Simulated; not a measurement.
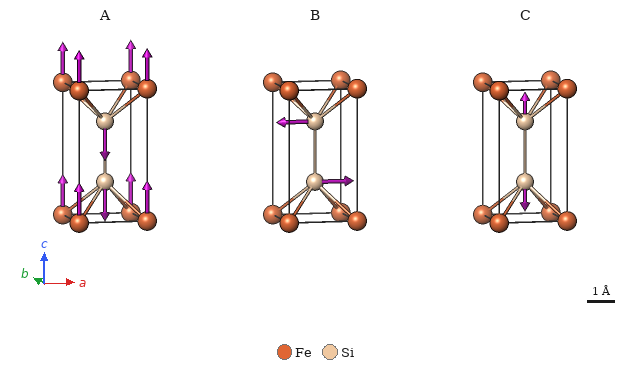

Three optical modes of crystalline FeSi2 relaxed at 3 GPa at the zone centre, in no order (one member of each degenerate set). Displacements are drawn as purple arrows; their common scale and sign are arbitrary. Style: ball-and-stick. Shown: the cell of the calculation, slightly off an axis.

These are results of an electronic-structure code, DFT LDA, scalar-relativistic, plane waves, PAW, not measurements. (plane-wave cutoff 420 eV; k-point mesh 16 × 16 × 8; occupations fermi dirac; smearing width 0.15 eV; target pressure 3 GPa; no spin polarisation)

The frequencies depend somewhat on the k-mesh and the smearing.

Q: Rank the modes by frequency, softest first.

A: B (236 cm⁻¹), A (376 cm⁻¹), C (572 cm⁻¹). B, E_g: The Fe atoms stay at rest; all motion is along a; atoms of one kind move against one another, with no net shift of their sublattice. A, A₂u: The Fe sublattice moves against the Si sublattice, along c; the kinetic energy is shared as Fe 50 %, Si 50 %. C, A₁g: The Fe atoms stay at rest; all motion is along c; atoms of one kind move against one another, with no net shift of their sublattice; it stretches short Si–Si bonds (2.31 Å). The crystal is metallic in this run.

Limits of the set-up: an element that often carries a moment was run without spin polarisation.

The LDA phonon run behind this needed 1.8 min of wall time on one thread of Arm Neoverse V1, with a peak memory of 1 GiB. Launch command: `dft run input.yaml --threads 1 --pin off --max-ram 3072MiB --backend cpu --events-out ev --progress --plain --runs-dir out`. The host was shared, and the program was a development build.
